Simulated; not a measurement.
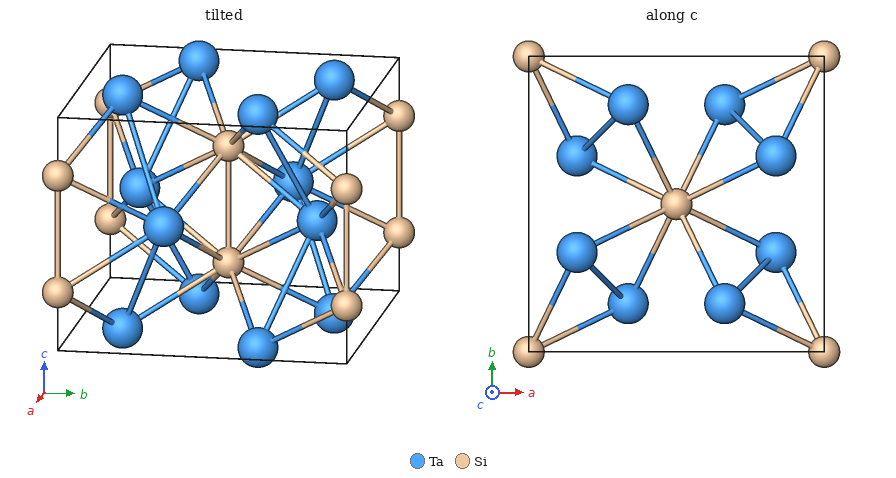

Structure drawing (ball-and-stick), viewed slightly off an axis and along the c axis. The outline marks the conventional unit cell.

Ta2Si, space group I4/mcm (No. 140), a = 6.193 Å, b = 6.193 Å, c = 5.083 Å, α = 90.00°, β = 90.00°, γ = 90.00°. The starting point was a structure listed in the Materials Project. Earlier steps of the study may have refined or changed the cell and positions. It was run through an electronic-structure code as a DFT input.

This one geometry was computed with an electronic-structure code (DFT, plane waves, PAW) at four levels of theory: LDA, PBE, r2SCAN and PBE with spin-orbit coupling.

Question: Which level gives the highest pressure at this volume, and what does that say about its equilibrium volume?

Answer: Highest: PBE (0.0 GPa) and PBE with spin-orbit coupling (-0.1 GPa), which points to the largest equilibrium volume. Lowest, with the smallest volume: LDA (-10.1 GPa). Levels within 0.5 GPa of each other can't be told apart.

Question: How does the band gap change with the level of theory?

Answer: All levels give a metal.

Question: Collect the results in a table.

Answer:
| level | cutoff (eV) | k-mesh of the run's cell | gap (eV) | pressure (GPa) |
| --- | --- | --- | --- | --- |
| LDA | 420 | 10×10×10 | metal | -10.1 |
| PBE | 420 | 10×10×10 | metal | 0.0 |
| r2SCAN | 500 | 10×10×10 | metal | -3.2 |
| PBE with spin-orbit coupling | 420 | 10×10×10 | metal | -0.1 |

Gaps are taken on the k-mesh or band path of each run.

Wall time of the runs with 6 atoms in the input: LDA single point, 2.4 min; PBE single point, 2.5 min; r2SCAN single point, 3.3 min; PBE single point with spin-orbit coupling, 4.2 min. They ran on one thread of Intel Xeon Platinum 8375C (Ice Lake). The times give a sense of scale, and aren't a controlled comparison. The hosts were shared with other jobs. The program was a development build.
